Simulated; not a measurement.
# Calculations on Ti

Part 1: Relaxation

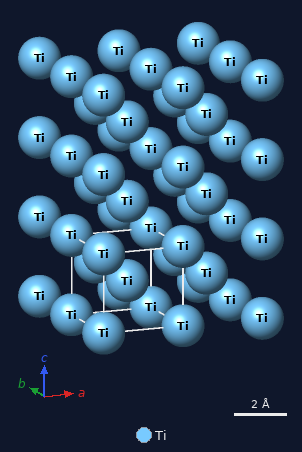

Solid Ti (set up in I4/mmm), before the relaxation. The picture is a spheres-only view of the cell of the calculation, repeated 2 × 2 × 3 with one cell outlined, seen slightly off an axis.

Case: biaxial strain in the a-b plane of +3.0 %; c and atoms relaxed.

All numbers below come from an electronic-structure code, DFT PBEsol, scalar-relativistic, plane waves, PAW.

The input:
```yaml
crystal:
  lattice:
    - [3.3065390897, 0.0, 0.0]
    - [0.0, 3.3065390897, 0.0]
    - [0.0, 0.0, 3.1524479476]
  atoms:
    - { symbol: Ti, position: [0.0, 0.0, 0.0] }
    - { symbol: Ti, position: [0.5, 0.5, 0.5] }
basis:
  ecutwfc: 420
kpoints:
  mp_grid: { grid: [16, 16, 16] }
hamiltonian:
  xc: pbesol
scf:
  occupations: { method: gaussian, width: 0.1 }
output:
  forces: true
  stress: true
  eigenvalues: true
relax:
  adjacent_minimum: "off"
  f_tol: 0.008
  max_steps: 40
  cell: { stress_tol: 0.015, fix: [a, b, gamma] }
```

Command:
```bash
dft run input.yaml --threads 1 --pin off --max-ram 2560MiB --backend cpu --events-out ev --progress --plain --runs-dir out
```

Q: Predict the outcome.

A: The atoms keep their places relative to the cell (all moves are under 0.005 Å). The volume changes by −5.3 %, with a = b unchanged at 3.307 Å, c 3.152 → 2.985 Å (−5.3 %). Among the contacts that change: Ti1–Ti1 3.152 → 2.985 Å, Ti1–Ti2 2.820 → 2.774 Å. The space group stays I4/mmm (No. 139). Over 4 accepted moves (6 points after the start) the energy falls by 16.7 meV per atom. All forces vanish by symmetry, so only the cell relaxes. Pressure: −4.32 GPa at the start and 1.61 GPa at the end. At 2 points the geometry stayed and the basis and grid were re-selected for the new cell (energy shift of 0.1 meV per atom at most each time). The run took 50 s on 1 thread of Intel(R) Xeon(R) Platinum 8488C (Sapphire Rapids), on a shared host, peak memory 0.56 GiB.

After the run, drawn alike:

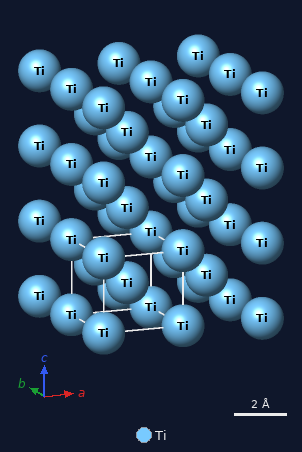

Part 2: Relaxation

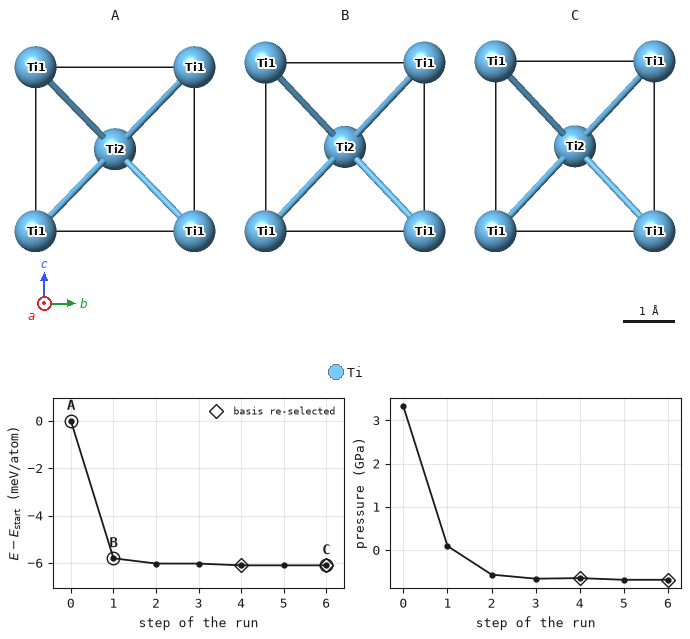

Frames of a relaxation of crystalline Ti (set up in I4/mmm), marked on the history of the run. A ball-and-stick model of the cell of the calculation, seen along the a axis.

Case: biaxial strain in the a-b plane of -2.0 %; c and atoms relaxed.

Theory: DFT PBEsol, scalar-relativistic, plane waves, PAW.

Input file:
```yaml
crystal:
  lattice:
    - [3.1460274834, 0.0, 0.0]
    - [0.0, 3.1460274834, 0.0]
    - [0.0, 0.0, 3.2487549114]
  atoms:
    - { symbol: Ti, position: [0.0, 0.0, 0.0] }
    - { symbol: Ti, position: [0.5, 0.5, 0.5] }
basis:
  ecutwfc: 420
kpoints:
  mp_grid: { grid: [16, 16, 16] }
hamiltonian:
  xc: pbesol
scf:
  occupations: { method: gaussian, width: 0.1 }
output:
  forces: true
  stress: true
  eigenvalues: true
relax:
  adjacent_minimum: "off"
  f_tol: 0.008
  max_steps: 40
  cell: { stress_tol: 0.015, fix: [a, b, gamma] }
```

Launched with:
```bash
dft run input.yaml --threads 1 --pin off --max-ram 2560MiB --backend cpu --events-out ev --progress --plain --runs-dir out
```

Q: What happens along the run?

A: The energy falls by 6.1 meV per atom in 4 accepted moves (6 points after the start). All forces vanish by symmetry, so only the cell relaxes. The pressure goes from 3.32 to −0.69 GPa. At 2 points the geometry stayed and the basis and grid were re-selected for the new cell (energy shift of 0.1 meV per atom at most each time). The atoms keep their places relative to the cell (all moves are under 0.005 Å). The volume changes by +3.6 %, with a = b unchanged at 3.146 Å, c 3.249 → 3.365 Å (+3.6 %). Near-neighbour distances that change, for instance: Ti1–Ti2 2.755 → 2.789 Å. The space group stays I4/mmm (No. 139). The run took 51 s on 1 thread of Intel(R) Xeon(R) Platinum 8488C (Sapphire Rapids), with other jobs on the host, peak memory 0.56 GiB. From step 0 to 1: volume +2.8 %, energy −5.8 meV per atom. From step 1 to 6: volume +0.7 %, energy −0.3 meV per atom.

```csv
step,"E − E(0), meV/atom","pressure, GPa","volume, Å³/atom",note
0,0.00,3.32,16.077,
1,-5.80,0.10,16.530,
2,-6.02,-0.56,16.630,
3,-6.03,-0.66,16.645,
4,-6.10,-0.65,16.645,"same geometry, new basis"
5,-6.10,-0.69,16.651,
6,-6.10,-0.69,16.651,"same geometry, new basis"
```

Part 3: A change

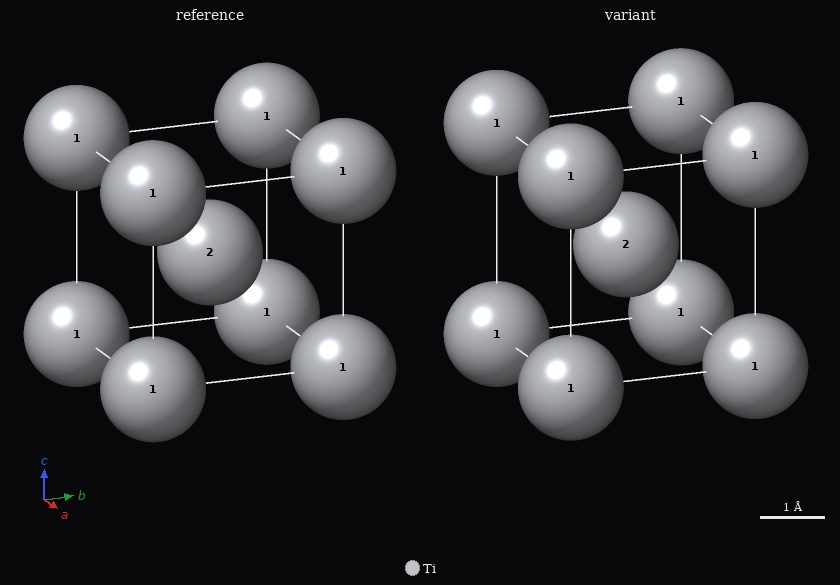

Left: solid Ti (set up in Im-3m). Right: the same structure after one change, at the same scale. The picture is a spheres-only view of the cell of the calculation, seen slightly off an axis.

Method: DFT PBEsol, scalar-relativistic, plane waves, PAW. (plane-wave cutoff 420 eV; k-point mesh 16 × 16 × 16; occupations gaussian; smearing width 0.1 eV; no spin polarisation)

Question: What distinguishes the right structure from the left one?

Answer: Biaxial strain in the a–b plane, −3.0 %, is applied. The c axis and the atoms are relaxed.

Question: How do the computed properties respond?

Answer: Energy change: −4.3 meV per atom. Pressure: −0.1 GPa before, −1.2 GPa after. The principal stresses (compression positive) are 0.0 GPa along c and −1.8 GPa across it. Cell: a = b 3.210 → 3.114 Å (−3.0 %), c 3.210 → 3.457 Å (+7.7 %). Volume +1.3 %. The atoms keep their places relative to the cell (all moves are under 0.005 Å). Among the bonded contacts that change: Ti–Ti 3.210 → 3.114 Å, Ti–Ti 2.780 → 2.799 Å. The space group (tolerance 0.01 Å) goes from Im-3m (No. 229) to I4/mmm (No. 139).

Part 4: Series

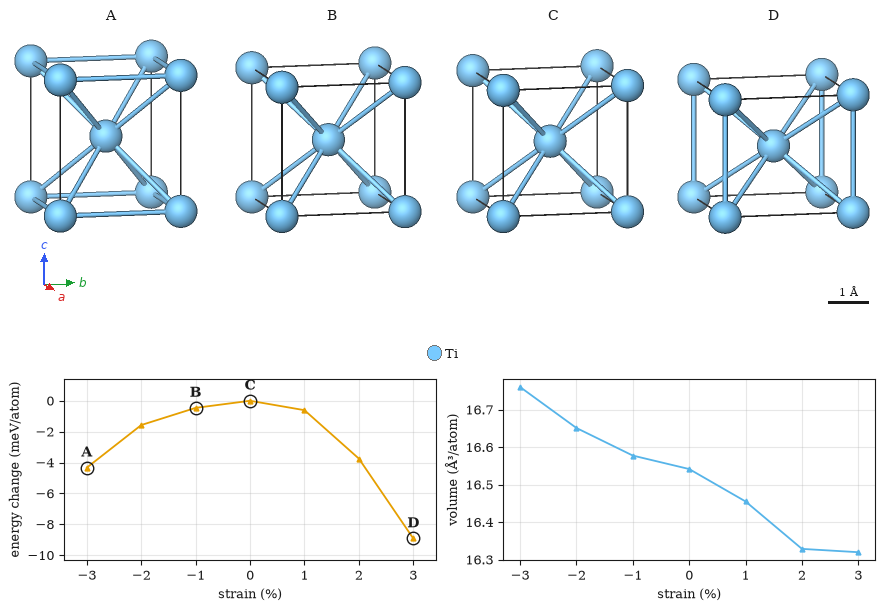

Members of a series of calculations on crystalline Ti (set up in Im-3m), marked on the first curve. A ball-and-stick model of the cell of the calculation, seen slightly off an axis.

Level of theory: DFT PBEsol, scalar-relativistic, plane waves, PAW. (plane-wave cutoff 420 eV; k-point mesh 16 × 16 × 16; occupations gaussian; smearing width 0.1 eV; no spin polarisation)

Which kind of strain is it, and how does the structure respond?

Biaxial strain in the a–b plane, c and atoms relaxed. A (strain −3.0 %): energy change −4.3 meV/atom, volume 16.76 Å³ per atom. B (strain −1.0 %): energy change −0.5 meV/atom, volume 16.58 Å³ per atom. C (strain 0.0 %): energy change 0.0 meV/atom, volume 16.54 Å³ per atom. D (strain 3.0 %): energy change −8.9 meV/atom, volume 16.32 Å³ per atom. The rest compares A with D. Cell: a = b 3.114 → 3.307 Å (+6.2 %), c 3.457 → 2.985 Å (−13.6 %). Volume −2.6 %. Near-neighbour distances before and after: Ti–Ti 3.457 → 2.985 Å, Ti–Ti 3.114 → 3.307 Å, Ti–Ti 2.799 → 2.774 Å.
